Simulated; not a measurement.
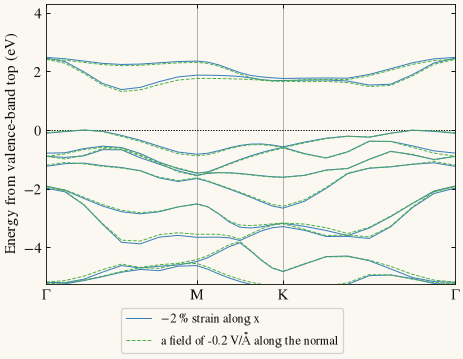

Band structures of NiO$_{2}$ (slab), 3 atoms in the cell, in two conditions, on a common k axis. Each is counted from its own valence-band top. Level of theory: DFT PBE+D3(BJ), scalar-relativistic, plane waves, PAW, no spin polarisation.

Question: What does the change do to the gap?

Answer: With −2 % strain along x the gap along the path is 1.38 eV, indirect; with a field of -0.2 V/Å along the normal the gap along the path is 1.31 eV, indirect. The change is −0.07 eV from the first to the second. Off the path, the k mesh narrows the gap with −2 % strain along x to 1.34 eV.

Of two timed runs behind this (inputs of 3 atoms), the shorter took 7.2 s of wall time and the longer 19 s, on 2 threads of Arm Neoverse V2. The hosts were shared, so the times are rough. The program was a development build.
